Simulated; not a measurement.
Consider Te2Rh.

Space group P-3m1; not relaxed (largest force 0.3 eV/Å); the calculation finds a residual pressure of about 4 GPa at this fixed cell. Spin-orbit coupling, left out here, splits and shifts the levels of such heavy elements, by tenths of an eV up to several eV.

```
CELL_PARAMETERS angstrom
3.92000 0.00000 0.00000
-1.96000 3.39482 0.00000
0.00000 0.00000 5.41000
ATOMIC_POSITIONS crystal
Te 0.33333 0.66667 0.25000
Te 0.66667 0.33333 0.75000
Rh 0.00000 0.00000 0.00000
```

The calculation used DFT PBE, scalar-relativistic, plane waves, PAW.

Which states lie at the band edges, or at the Fermi level if it is a metal?

Answer. The calculation finds no gap at the Fermi level (semilocal functionals can close small gaps).
The states at the Fermi level: Te 5p (70 %) and Rh 4d (25 %) by Löwdin projection on a minimal orbital set; in space Te about 65 % and Rh about 35 %.

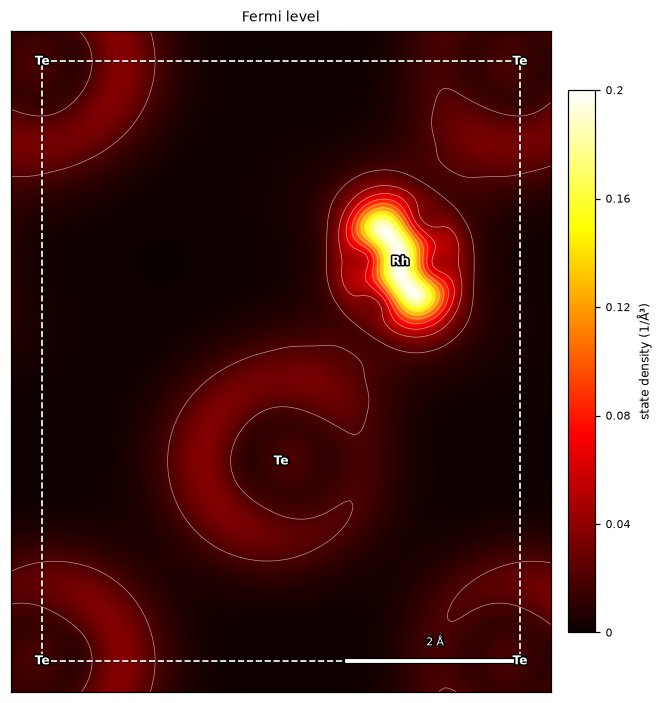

Computed densities of these states (window −0.25 to +0.25 eV about the Fermi level) on the (110) plane of the conventional cell.

In a PAW calculation such maps are meaningful between the atoms, not at the nuclei.

Timing: of two timed runs behind this (inputs of 3 atoms), the shorter took 5.2 s of wall time and the longer 24 s, on one thread of Arm Neoverse V2. Launch command: `dft run input.yaml --threads 1 --pin off --max-ram 2560MiB --backend cpu --events-out ev --progress --plain --runs-dir out`. The hosts were shared, and the program was a development build.
